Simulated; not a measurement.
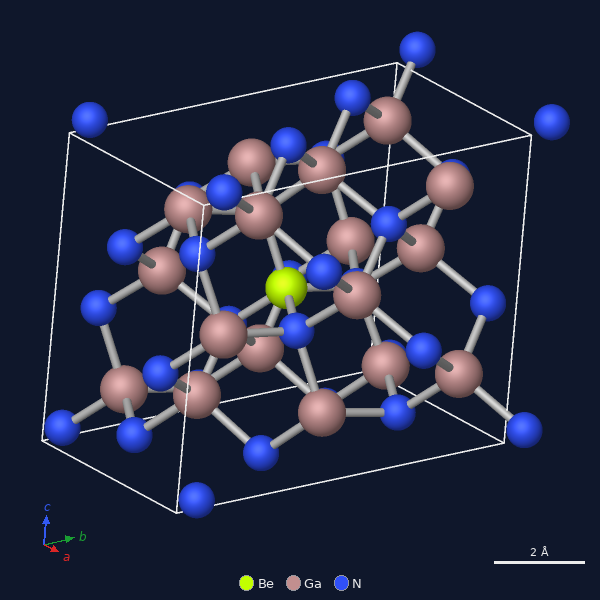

Drawn in the ball-and-stick manner and seen slightly off an axis. The wireframe shows the supercell. The host is GaN, in a cell of 36 sites, and the cell carries a charge of -1.

Name the defect and give its surroundings.

Answer. Beryllium on a gallium site (a substitutional impurity). It is bonded to four N in a tetrahedral arrangement at about 1.8 Å.

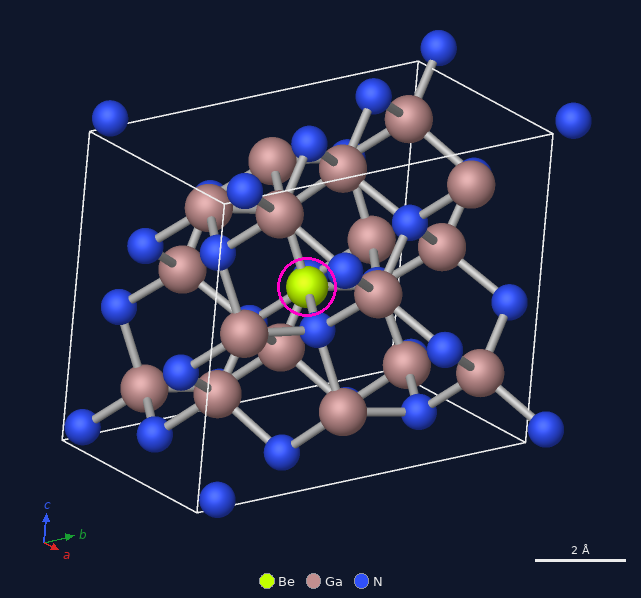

The same cell with a ring at the defect's site.

The atoms were relaxed in the host's cell with DFT PBEsol, scalar-relativistic, plane waves, PAW.

The PBEsol relaxation behind this (36 atoms in its input) took 67 s of wall time on 4 threads of Intel Xeon at 2.7 GHz, with a peak memory of 1.7 GiB. The machine was shared, so the time is rough. The program was a development build.
